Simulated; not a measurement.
Geometry relaxation, with input and output: TaN

The run: geometry relaxation of TaN (8 atoms in the cell). Method and program: DFT PBE, scalar-relativistic, plane waves, PAW, no spin polarisation.

The structure derives from an entry of the Crystallography Open Database. It belongs to a series of runs on one base structure; here: film's bulk on the substrate's plane, third vector and atoms relaxed. Figures and captions count atoms from 1; the log counts them from 0 in places.

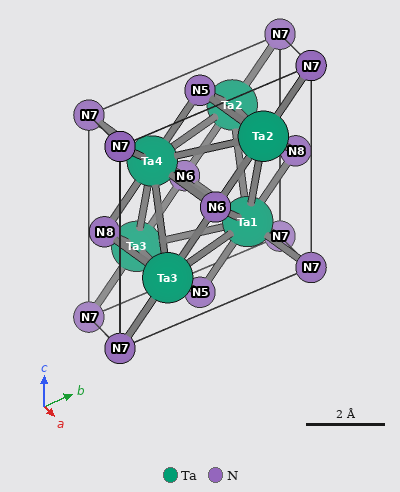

**Figure 1.** The starting structure (ball-and-stick view of the reduced cell, seen slightly off an axis; atoms are numbered from 1 in the order of the input).

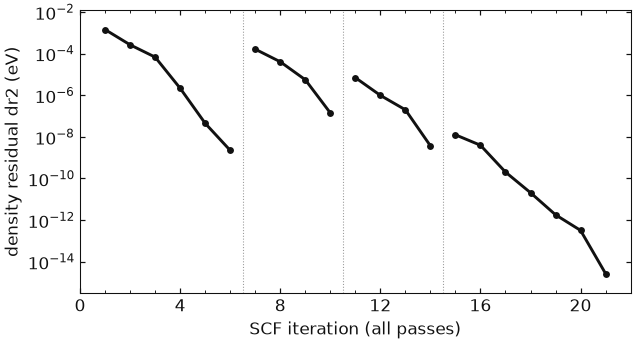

**Figure 2.** Convergence of the self-consistent field: density residual dr2 against the SCF iteration. The dotted lines part the SCF passes of the relaxation: geometry steps, rejected trials and re-solves on a re-selected basis. The passes take 6, 4, 4 and 7 iterations.

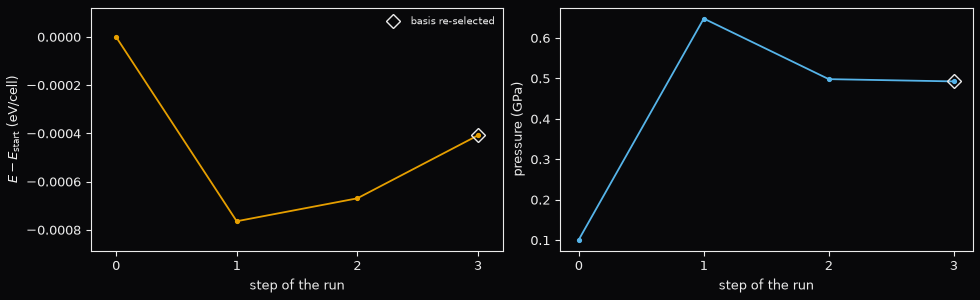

**Figure 3.** Progress of the relaxation, step by step (the first geometry is step 0 here and step 1 in the log). Over 2 geometry steps the energy falls by 0.7 meV per cell of the calculation. All forces vanish by symmetry, so only the cell relaxes. The pressure goes from 0.10 to 0.49 GPa. No atom moves by more than 0.005 Å relative to the cell. Cell: a 3.124 → 3.119 Å (−0.2 %), b = c 5.408 → 5.410 Å (0.0 %). Volume −0.1 %. Among the contacts that change: Ta1–Ta1 3.124 → 3.119 Å. The space group, which depends on the tolerance, stays Fm-3m (No. 225). A last SCF at the same geometry on a re-selected plane-wave basis shifts the energy by +0.3 meV per cell of the calculation. (Atoms are counted from 1 in the order of the input.)

The input and output of the run follow.

## The input
```yaml
crystal:
  lattice:
    - [6.2432735681, 0.0, 0.0]
    - [-3.121636784, 5.4068335127, 0.0]
    - [-1.560818392, 0.9011389188, 2.5521201403]
  atoms:
    - { symbol: Ta, position: [0.25, 0.25, 0.5] }
    - { symbol: Ta, position: [0.75, 0.25, 0.5] }
    - { symbol: Ta, position: [0.25, 0.75, 0.5] }
    - { symbol: Ta, position: [0.75, 0.75, 0.5] }
    - { symbol: "N", position: [0.0, 0.5, 0.0] }
    - { symbol: "N", position: [0.5, 0.5, 0.0] }
    - { symbol: "N", position: [0.0, 0.0, 0.0] }
    - { symbol: "N", position: [0.5, 0.0, 0.0] }
basis:
  ecutwfc: 420
kpoints:
  mp_grid: { grid: [6, 6, 13] }
hamiltonian:
  xc: pbe
scf:
  occupations: { method: gaussian, width: 0.1 }
output:
  forces: true
  stress: true
  eigenvalues: true
relax:
  adjacent_minimum: "off"
  f_tol: 0.01
  max_steps: 50
  cell: { fix: [a, b, gamma], stress_tol: 0.1 }
```

Run as:
```bash
dft run input.yaml --threads 8 --pin off --max-ram 20480MiB --backend cpu --events-out ev --progress --plain --runs-dir out
```

## Log
```
Engine: dft, x86_64-unknown-linux-gnu
Pseudopotentials: kind: paw
Pseudopotential: Ta, paw, valence charge 13, recommended cutoff 420 eV (normal), Ta.paw
Pseudopotential: N, paw, valence charge 5, recommended cutoff 420 eV (normal), N.paw
Functional definition: PBE
  parameter kappa = 0.804
  parameter beta = 0.06672455060314922
  exchange = pbe_x(kappa = kappa, mu = beta*pi^2/3)
  correlation = pbe_c(beta = beta)
Crystal: 8 atoms, lattice volume = 86.150 Å³
Basis set: ecut = 420 eV, 1675 PW (Γ), exchange–correlation on 90×90×48 points (8 copies of the dense FFT grid, shifted against one another)
Bands: 44, of which v1, the nominal top of the filled ones, is band 36 counted from 1 (35 counted from 0)
Symmetry: 16 space group operations
Space group: R-3m (ITA 166), of the structure as read, at distance tolerance 4.4e-5 Å
k-points: 139 of 468
Non-local potential: Ta, projectors of the file, l = 0: 3, l = 1: 2, l = 2: 2, l = 3: 1
Non-local potential: N, projectors of the file, l = 0: 2, l = 1: 2, l = 2: 1
PAW form: soft (Blöchl's): semilocal exchange-correlation on the pseudo side does not see the compensation charge
PAW one-centre angular grid: Ta, 590 points (default); XC on 64 Gauss nodes
PAW one-centre angular grid: N, 110 points (default); XC on 64 Gauss nodes
Initial density: superposition of atomic densities (neutral atoms: chi_scale 0, normalization atom), corrected by the library's trained network
Initial wavefunctions: pseudopotential atomic-orbital guess
Functional: x = pbe(κ = 0.804, μ = 0.2195149727645171), c = pbe(β = 0.06672455060314922)
SCF iter   1: F=—  HF=-41271.680051 eV  |F-HF|=—  |Δ(HF+E_count)|=         —  Δρ=1.84e-3  dr2=1.42e-3  ethr=1.77e-3  ⟨swp⟩=5.4  Hψ=23258  notcnv=0
preconditioner: auto → Kerker (q_TF=auto, 2.648 Å⁻¹)  [metal: Δε(μ)=0.003 eV  Ē_g=9.551 eV  σ=0.100 eV  W_gap=0.02  n_scr=30 (ndim 8)  ℏωp=25.3 eV  f_vac=0.000  D(μ)=3.35/eV (n_scr^D=30)]
SCF iter   2: F=—  HF=-41271.679577 eV  |F-HF|=—  |Δ(HF+E_count)|=   4.73e-4  Δρ=1.01e-3  dr2=2.63e-4  ethr=1.98e-6  ⟨swp⟩=2.0  Hψ=12255  notcnv=0
SCF iter   3: F=—  HF=-41271.680009 eV  |F-HF|=—  |Δ(HF+E_count)|=   4.32e-4  Δρ=4.24e-4  dr2=6.74e-5  ethr=3.66e-7  ⟨swp⟩=2.0  Hψ=8629  notcnv=0
SCF iter   4: F=—  HF=-41271.680058 eV  |F-HF|=—  |Δ(HF+E_count)|=   4.88e-5  Δρ=5.69e-5  dr2=2.15e-6  ethr=9.36e-8  ⟨swp⟩=2.0  Hψ=8196  notcnv=0
iter 5 did not close the SCF: its close was put off for the readings that it lacked (scf_convergence_deferred on its scf_iter line)
SCF iter   5: F=-41271.680059 eV  HF=-41271.680059 eV  |F-HF|=5.01e-9  |Δ(HF+E_count)|=   5.79e-7  Δρ=9.50e-6  dr2=4.45e-8  ethr=2.99e-9  ⟨swp⟩=2.0  Hψ=8541  notcnv=0
SCF iter   6: F=-41271.680059 eV  HF=-41271.680059 eV  |F-HF|=7.28e-10  |Δ(HF+E_count)|=   2.14e-8  Δρ=2.13e-6  dr2=2.23e-9  ethr=6.18e-11  ⟨swp⟩=6.3  Hψ=23542  notcnv=0
SCF 1 converged in 6 iterations: F = -41271.680059 eV  dr2 = 2.23e-9
  greatest PAW one-centre occupation: 0.999 electrons in one spin orbital (limit 2), on the Ta atom at site 3 (counted from 0), in its partial waves of l = 0
relax step   1: F+E_penalty+E_count = -41271.68005879 eV  Δ(F+E_penalty+E_count) = +0.000e0 eV  max|allowed force component| = 2.423e-26 eV/Å  Δτ_max = 0.0000 Å  P = +0.101 GPa  Ω = 86.150 Å³  fix = [a, b, gamma]  reactions: a +0.401, b +0.401 GPa; gamma -0.394 GPa/rad  (6 SCF iters, dr2 threshold 1.00e-7 eV, accepted)
Crystal: 8 atoms, lattice volume = 86.010 Å³
Initial density: handed on by an earlier stage of this run
Initial wavefunctions: those handed on with the density
iter 1 solved again at ethr=1.79e-7 eV; its pass at ethr=3.10e-3 eV (dr2=1.29e-4 eV) is discarded
SCF iter   1: F=—  HF=-41271.680878 eV  |F-HF|=—  |Δ(HF+E_count)|=         —  Δρ=4.75e-4  dr2=1.62e-4  ethr=1.79e-7  ⟨swp⟩=3.1  Hψ=28661  notcnv=0
preconditioner: auto → Kerker (q_TF=auto, 2.649 Å⁻¹)  [metal: Δε(μ)=0.012 eV  Ē_g=9.569 eV  σ=0.100 eV  W_gap=0.07  n_scr=30 (ndim 8)  ℏωp=25.3 eV  f_vac=0.000  D(μ)=3.30/eV (n_scr^D=30)]
SCF iter   2: F=—  HF=-41271.680839 eV  |F-HF|=—  |Δ(HF+E_count)|=   3.95e-5  Δρ=2.33e-4  dr2=4.03e-5  ethr=1.79e-7  ⟨swp⟩=2.0  Hψ=8439  notcnv=0
SCF iter   3: F=—  HF=-41271.680825 eV  |F-HF|=—  |Δ(HF+E_count)|=   1.41e-5  Δρ=7.58e-5  dr2=5.52e-6  ethr=5.59e-8  ⟨swp⟩=2.6  Hψ=9149  notcnv=0
SCF iter   4: F=-41271.680823 eV  HF=-41271.680823 eV  |F-HF|=8.30e-9  |Δ(HF+E_count)|=   1.85e-6  Δρ=1.84e-5  dr2=1.41e-7  ethr=1.11e-9  ⟨swp⟩=4.4  Hψ=25326  notcnv=0
SCF 2 converged in 4 iterations: F = -41271.680823 eV  dr2 = 1.41e-7
relax step   2: F+E_penalty+E_count = -41271.68082272 eV  Δ(F+E_penalty+E_count) = -7.639e-4 eV  max|allowed force component| = 5.816e-26 eV/Å  Δτ_max = 0.0000 Å  P = +0.648 GPa  Ω = 86.010 Å³  energy of the carried Pulay correction = +4.357e-4 eV  fix = [a, b, gamma]  reactions: a +0.875, b +0.875 GPa; gamma -0.912 GPa/rad  (4 SCF iters, dr2 threshold 8.00e-7 eV, accepted)
Crystal: 8 atoms, lattice volume = 86.049 Å³
iter 1 solved again at ethr=8.58e-9 eV; its pass at ethr=3.10e-3 eV (dr2=6.18e-6 eV) is discarded
SCF iter   1: F=—  HF=-41271.680729 eV  |F-HF|=—  |Δ(HF+E_count)|=         —  Δρ=9.50e-5  dr2=6.98e-6  ethr=8.58e-9  ⟨swp⟩=3.1  Hψ=28897  notcnv=0
preconditioner: auto → Kerker (q_TF=auto, 2.648 Å⁻¹)  [metal: Δε(μ)=0.011 eV  Ē_g=9.564 eV  σ=0.100 eV  W_gap=0.06  n_scr=30 (ndim 8)  ℏωp=25.3 eV  f_vac=0.000  D(μ)=3.32/eV (n_scr^D=30)]
SCF iter   2: F=—  HF=-41271.680728 eV  |F-HF|=—  |Δ(HF+E_count)|=   7.79e-7  Δρ=3.68e-5  dr2=9.82e-7  ethr=8.58e-9  ⟨swp⟩=2.0  Hψ=8694  notcnv=0
SCF iter   3: F=—  HF=-41271.680728 eV  |F-HF|=—  |Δ(HF+E_count)|=   2.29e-7  Δρ=1.53e-5  dr2=1.99e-7  ethr=1.36e-9  ⟨swp⟩=2.1  Hψ=7308  notcnv=0
SCF iter   4: F=-41271.680728 eV  HF=-41271.680728 eV  |F-HF|=5.82e-10  |Δ(HF+E_count)|=   5.93e-8  Δρ=2.50e-6  dr2=3.70e-9  ethr=1.31e-10  ⟨swp⟩=4.6  Hψ=19782  notcnv=0
SCF 3 converged in 4 iterations: F = -41271.680728 eV  dr2 = 3.70e-9
relax step   3: F+E_penalty+E_count = -41271.68072794 eV  Δ(F+E_penalty+E_count) = +9.478e-5 eV  max|allowed force component| = 5.253e-27 eV/Å  Δτ_max = 0.0000 Å  P = +0.498 GPa  Ω = 86.049 Å³  energy of the carried Pulay correction = +3.164e-4 eV  fix = [a, b, gamma]  reactions: a +0.742, b +0.742 GPa; gamma -0.833 GPa/rad  (4 SCF iters, dr2 threshold 9.44e-8 eV, accepted)
Initial wavefunctions: pseudopotential atomic-orbital guess (no wavefunctions were taken with the density)
iter 1 solved again at ethr=2.88e-8 eV; its pass at ethr=3.10e-3 eV (dr2=2.08e-5 eV) is discarded
SCF iter   1: F=—  HF=-41271.680466 eV  |F-HF|=—  |Δ(HF+E_count)|=         —  Δρ=9.33e-6  dr2=1.25e-8  ethr=2.88e-8  ⟨swp⟩=3.8  Hψ=41628  notcnv=0
SCF iter   2: F=—  HF=-41271.680467 eV  |F-HF|=—  |Δ(HF+E_count)|=   8.39e-7  Δρ=5.04e-6  dr2=3.94e-9  ethr=1.73e-11  ⟨swp⟩=2.9  Hψ=11641  notcnv=0
iter 3 did not close the SCF: its close was put off for the readings that it lacked (scf_convergence_deferred on its scf_iter line)
SCF iter   3: F=-41271.680467 eV  HF=-41271.680467 eV  |F-HF|=4.37e-11  |Δ(HF+E_count)|=   7.36e-9  Δρ=5.64e-7  dr2=2.03e-10  ethr=5.47e-12  ⟨swp⟩=2.0  Hψ=8842  notcnv=0
iter 4 did not close the SCF: its close was put off for the readings that it lacked (scf_convergence_deferred on its scf_iter line)
SCF iter   4: F=-41271.680467 eV  HF=-41271.680467 eV  |F-HF|=2.91e-11  |Δ(HF+E_count)|=  1.46e-11  Δρ=1.58e-7  dr2=2.07e-11  ethr=1.00e-12  ⟨swp⟩=1.0  Hψ=6116  notcnv=0
iter 5 did not close the SCF: its close was put off for the readings that it lacked (scf_convergence_deferred on its scf_iter line)
SCF iter   5: F=-41271.680467 eV  HF=-41271.680467 eV  |F-HF|=3.64e-11  |Δ(HF+E_count)|=  1.46e-11  Δρ=5.49e-8  dr2=1.80e-12  ethr=1.00e-12  ⟨swp⟩=1.0  Hψ=6116  notcnv=0
iter 6 did not close the SCF: its close was put off for the readings that it lacked (scf_convergence_deferred on its scf_iter line)
SCF iter   6: F=-41271.680467 eV  HF=-41271.680467 eV  |F-HF|=1.46e-11  |Δ(HF+E_count)|=  2.91e-11  Δρ=2.12e-8  dr2=3.20e-13  ethr=1.00e-12  ⟨swp⟩=1.0  Hψ=6116  notcnv=0
SCF iter   7: F=-41271.680467 eV  HF=-41271.680467 eV  |F-HF|=0.00e0  |Δ(HF+E_count)|=  7.28e-12  Δρ=1.92e-9  dr2=2.69e-15  ethr=1.00e-12  ⟨swp⟩=2.2  Hψ=14004  notcnv=0
SCF 4 converged in 7 iterations: F = -41271.680467 eV  dr2 = 2.69e-15
relax step   4: F+E_penalty+E_count = -41271.68046710 eV  Δ(F+E_penalty+E_count) = +2.608e-4 eV  max|allowed force component| = 1.263e-27 eV/Å  Δτ_max = 0.0000 Å  P = +0.493 GPa  Ω = 86.049 Å³  fix = [a, b, gamma]  reactions: a +0.739, b +0.739 GPa; gamma -0.832 GPa/rad  stress off target by 1.53e-2 GPa on what of the cell is left free  SCF on the basis re-selected at this cell (its energy is not comparable with the rows above)  (7 SCF iters)
basis re-selected at this cell: Δ(F+E_penalty+E_count) = +2.608e-4 eV, ΔP = -0.006 GPa vs the last step (what re-selecting the basis moved, of the pressure what is left beyond the Pulay correction that the steps carried, after the strain that the cell walked since its last selection, with what the two solves' SCF thresholds leave and, on support functions, any second-order correction that the steps lacked; it is no measure of the basis error at this ecutwfc). This SCF's stress stands 1.53e-2 GPa from its target on what of the cell is left free (relax.cell.stress_tol is 1.00e-1 GPa) and its largest allowed force component is 1.26e-27 eV/Å (relax.f_tol is 1.00e-2 eV/Å): within both
SCF converged after 7 iterations
Free energy (F): -41271.680467 eV
Harris-Foulkes:  -41271.680467 eV  (|F-HF|=0.00e0)
Internal energy: -41271.663855 eV  (E = F + TS)
E sigma→0 (E₀):  -41271.672161 eV
Entropy (-TS):   -0.016612 eV (-2.077 meV/atom)
Fermi energy:    21.399351 eV
--- Per-component energies (eV) ---
  E_band       = -194.283372
  E_kinetic    = 2002.081460
  E_local      = -2364.226679  (includes V_loc(G=0)·N_el)
  E_nonlocal   = 239.375135
  E_hartree    = 794.400458
  E_xc         = -1119.968101
  E_vxc        = -1129.879911  (∫ρ·V_xc dr)
  E_paw        = -34096.969731  (= ΣΔE_a)
  E_vpaw       = -530.434914  (= ΣTr[D̂ρ^β])
  E_aug_tail   = 0.000619  (compensation charges beyond the density's cutoff)
  E_ewald      = -6726.357017
  E_smearing   = -0.016612  (= −TS)
  E_closure    = 0.000000  (closes the sum)
  Σ components = -41271.680467   (vs F -41271.680467, Δ=0.00e0)
--- Forces (eV/Å), atoms counted from 1 ---
  atom   1  Ta     0.00000000     0.00000000    -0.00000000
  atom   2  Ta     0.00000000    -0.00000000     0.00000000
  atom   3  Ta     0.00000000     0.00000000    -0.00000000
  atom   4  Ta     0.00000000     0.00000000     0.00000000
  atom   5  N     -0.00000000     0.00000000     0.00000000
  atom   6  N     -0.00000000     0.00000000    -0.00000000
  atom   7  N      0.00000000     0.00000000     0.00000000
  atom   8  N      0.00000000     0.00000000     0.00000000
  max |Σ_I F_I| component: 2.82e-27 eV/Å
--- Stress (GPa, compression-positive) ---
        0.563914       0.303639       0.013440
        0.303639       0.914526      -0.007760
        0.013440      -0.007760      -0.000161
  P = ⅓ Tr σ = 0.4928 GPa (4.928 kbar)
--- Band table (eV; the first three rows and the last of 139) ---
  k-point 0: bands = ["-48.0481", "-47.9949", "-47.9949", "-47.9775", "-15.1204", "-15.1204", "-14.9991", "-14.5725", "-14.5700", "-14.3812", "-14.3812", "-14.3768", "-14.3768", "-14.3025", "-14.3005", "-14.2985", "2.6844", "3.9096", "5.6158", "5.6158", "11.1608", "11.1608", "13.9329", "13.9329", "13.9424", "13.9424", "14.7972", "16.0584", "16.8222", "16.8284", "17.6353", "17.6408", "17.6453", "19.3615", "19.3696", "19.3823", "21.5057", "21.5247", "22.8394", "23.3034", "23.3034", "23.3124", "23.3124", "23.3891"]
  k-point 1: bands = ["-48.0451", "-47.9938", "-47.9938", "-47.9784", "-15.0984", "-15.0984", "-14.9802", "-14.5874", "-14.5617", "-14.4064", "-14.4064", "-14.3915", "-14.3915", "-14.3504", "-14.3058", "-14.3050", "2.8228", "3.9949", "5.4992", "5.4992", "11.3676", "11.3676", "14.0012", "14.0012", "14.0640", "14.0640", "14.6520", "15.6483", "16.5830", "16.9223", "17.1649", "17.1653", "17.2348", "19.5930", "19.5967", "19.6669", "22.0667", "22.0865", "22.4909", "22.4909", "23.2743", "23.3838", "23.3838", "23.4210"]
  k-point 2: bands = ["-48.0367", "-47.9910", "-47.9910", "-47.9811", "-15.0396", "-15.0396", "-14.9418", "-14.6202", "-14.5315", "-14.4875", "-14.4817", "-14.4817", "-14.4229", "-14.4229", "-14.3187", "-14.3175", "3.2159", "4.2368", "5.1934", "5.1934", "11.9484", "11.9484", "14.1512", "14.1803", "14.1803", "14.4259", "14.4259", "15.0262", "15.5817", "15.9997", "16.2704", "16.2722", "18.0400", "20.0611", "20.1056", "20.1128", "21.1042", "21.1042", "23.3474", "23.3694", "23.5704", "23.5704", "23.5944", "23.5944"]
  k-point 138: bands = ["-47.9993", "-47.9908", "-47.9773", "-47.9773", "-14.9011", "-14.8700", "-14.8163", "-14.8163", "-14.7649", "-14.7649", "-14.6521", "-14.5896", "-14.5896", "-14.5692", "-14.3972", "-14.3644", "4.5555", "4.5555", "4.7924", "4.9777", "12.3630", "12.5060", "14.0023", "14.0023", "14.2980", "14.3116", "14.6826", "14.6826", "14.7323", "14.7475", "14.7475", "14.9474", "20.8179", "20.8179", "21.5484", "21.6737", "21.6737", "21.7566", "22.2081", "22.3059", "22.7527", "23.3208", "24.1312", "24.6309"]
--- Relaxed structure (3 steps of the walk, 3 accepted, 1 SCFs on fresh bases) ---
  F+E_penalty+E_count = -41271.68046710 eV   max|allowed force component| = 1.263e-27 eV/Å   (the final SCF, on the basis selected at the relaxed cell)
  cell:  # Å, volume = 86.0486 Å³
    - [6.243271834881798, 1.0006345134587098e-6, 0.0046520399361174875]
    - [-3.1216350508160113, 5.406832512085608, -0.004652039963964793]
    - [-1.5589161572773929, 0.9000406630708913, 2.547560025493974]
  atoms:
    - { symbol: Ta, position: [0.2500000000000001, 0.25000000000000006, 0.5000000000000001] }
    - { symbol: Ta, position: [0.7500000000000002, 0.25, 0.5] }
    - { symbol: Ta, position: [0.2500000000000001, 0.7500000000000001, 0.5] }
    - { symbol: Ta, position: [0.7500000000000002, 0.7500000000000001, 0.5000000000000001] }
    - { symbol: N, position: [6.911788849595091e-18, 0.5000000000000001, 0.0] }
    - { symbol: N, position: [0.5000000000000001, 0.5000000000000001, 1.5820165741876644e-19] }
    - { symbol: N, position: [2.2014860154813928e-36, 2.18018616742821e-36, 5.895618883116797e-37] }
    - { symbol: N, position: [0.5000000000000001, 0.0, -1.0842021724855044e-19] }
```

## Trajectory as extended XYZ (Å, eV, eV/Å), 4 frames, from step=1 to step=4
```
8
Lattice="6.2433 0.0000 0.0000 -3.1216 5.4068 0.0000 -1.5608 0.9011 2.5521" Properties=species:S:1:pos:R:3:forces:R:3 step=1 energy=-41271.68006 pressure_GPa=0.10
Ta    0.0000    1.8023    1.2761    0.0000   0.0000   0.0000
Ta    3.1216    1.8023    1.2761    0.0000   0.0000   0.0000
Ta   -1.5608    4.5057    1.2761    0.0000   0.0000   0.0000
Ta    1.5608    4.5057    1.2761    0.0000   0.0000   0.0000
N    -1.5608    2.7034    0.0000    0.0000   0.0000   0.0000
N     1.5608    2.7034    0.0000    0.0000   0.0000   0.0000
N     0.0000    0.0000    0.0000    0.0000   0.0000   0.0000
N     3.1216    0.0000    0.0000    0.0000   0.0000   0.0000
8
Lattice="6.2433 0.0000 0.0047 -3.1216 5.4068 -0.0047 -1.5589 0.9000 2.5464" Properties=species:S:1:pos:R:3:forces:R:3 step=2 energy=-41271.68082 pressure_GPa=0.65
Ta    0.0010    1.8017    1.2732    0.0000   0.0000   0.0000
Ta    3.1226    1.8017    1.2755    0.0000   0.0000   0.0000
Ta   -1.5599    4.5051    1.2709    0.0000   0.0000   0.0000
Ta    1.5618    4.5051    1.2732    0.0000   0.0000   0.0000
N    -1.5608    2.7034   -0.0023    0.0000   0.0000   0.0000
N     1.5608    2.7034    0.0000    0.0000   0.0000   0.0000
N     0.0000    0.0000    0.0000    0.0000   0.0000   0.0000
N     3.1216    0.0000    0.0023    0.0000   0.0000   0.0000
8
Lattice="6.2433 0.0000 0.0047 -3.1216 5.4068 -0.0047 -1.5589 0.9000 2.5476" Properties=species:S:1:pos:R:3:forces:R:3 step=3 energy=-41271.68073 pressure_GPa=0.50
Ta    0.0010    1.8017    1.2738    0.0000   0.0000   0.0000
Ta    3.1226    1.8017    1.2761    0.0000   0.0000   0.0000
Ta   -1.5599    4.5051    1.2715    0.0000   0.0000   0.0000
Ta    1.5618    4.5051    1.2738    0.0000   0.0000   0.0000
N    -1.5608    2.7034   -0.0023    0.0000   0.0000   0.0000
N     1.5608    2.7034    0.0000    0.0000   0.0000   0.0000
N     0.0000    0.0000    0.0000    0.0000   0.0000   0.0000
N     3.1216    0.0000    0.0023    0.0000   0.0000   0.0000
8
Lattice="6.2433 0.0000 0.0047 -3.1216 5.4068 -0.0047 -1.5589 0.9000 2.5476" Properties=species:S:1:pos:R:3:forces:R:3 step=4 energy=-41271.68047 pressure_GPa=0.49
Ta    0.0010    1.8017    1.2738    0.0000   0.0000   0.0000
Ta    3.1226    1.8017    1.2761    0.0000   0.0000   0.0000
Ta   -1.5599    4.5051    1.2715    0.0000   0.0000   0.0000
Ta    1.5618    4.5051    1.2738    0.0000   0.0000   0.0000
N    -1.5608    2.7034   -0.0023    0.0000   0.0000   0.0000
N     1.5608    2.7034    0.0000    0.0000   0.0000   0.0000
N     0.0000    0.0000    0.0000    0.0000   0.0000   0.0000
N     3.1216    0.0000    0.0023    0.0000   0.0000   0.0000
```

## Key numbers

| quantity | value |
| --- | --- |
| outcome | converged |
| space group (tolerance 0.01 Å) | Fm-3m (225) |
| electrons treated | 72 |
| free energy | −41271.6805 eV |
| Fermi energy | 21.399 eV |
| gap on the k-point mesh | none (metallic) |
| pressure | 0.49 GPa |
| final volume | 86.05 Å³ |
| largest force (length of the vector) at the end | under 0.001 eV/Å |
| final cell | a = 6.243 Å, b = 6.243 Å, c = 3.119 Å, α = 60.06°, β = 119.94°, γ = 120.00° |
| hardware | 8 threads of Intel Xeon @ 2.50GHz (Skylake/Cascade Lake), 32 GiB of memory available, shared host |
| wall time | 15 s (CPU time 1.9 min) |
| peak memory | 0.86 GiB |

## Notes

Spin–orbit coupling is left out, which matters for Ta.
